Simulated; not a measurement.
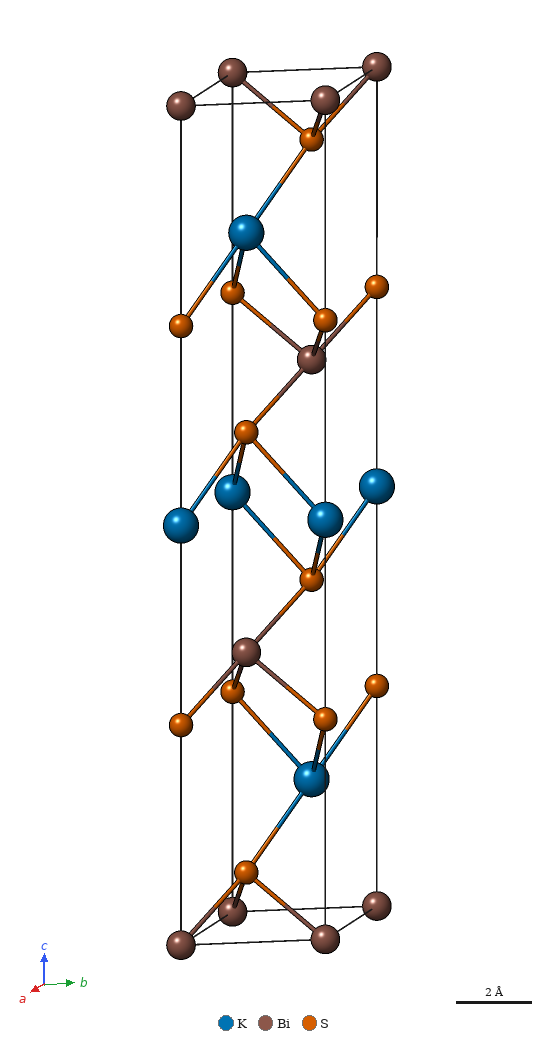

This ball-and-stick model is shown slightly off an axis. One conventional unit cell is framed, with atoms on its boundary repeated.

The material is KBiS₂. The space group is R-3m (No. 166); the lattice is rhombohedral (trigonal R). It belongs to the family called α-NaFeO₂ type. Content of the cell: 3 K, 3 Bi, 6 S (Z = 3). K is coordinated by six S in a distorted octahedral arrangement at about 3.2 Å. The neighbours of Bi are six S in an octahedral arrangement at about 2.8 Å. S sits among three K and three Bi in a distorted octahedral arrangement (about 3.2 Å to K, 2.8 Å to Bi). With all bonds counted the structure is a three-dimensional framework. Leaving out the bonds to K, what remains is BiS2 layers parallel to (001).

The starting point was a measured structure from the Crystallography Open Database. The cell was then strained or its atoms displaced on purpose. It was run through an electronic-structure code as a DFT input.

Cost: the PBEsol single point behind this (4 atoms in its input) took 4.8 s (wall time) on one thread (processor not recorded). The command was `dft run input.yaml --threads 1 --pin off --max-ram 1228MiB --backend cpu --events-out ev --progress --plain --runs-dir out`. The program was a development build.
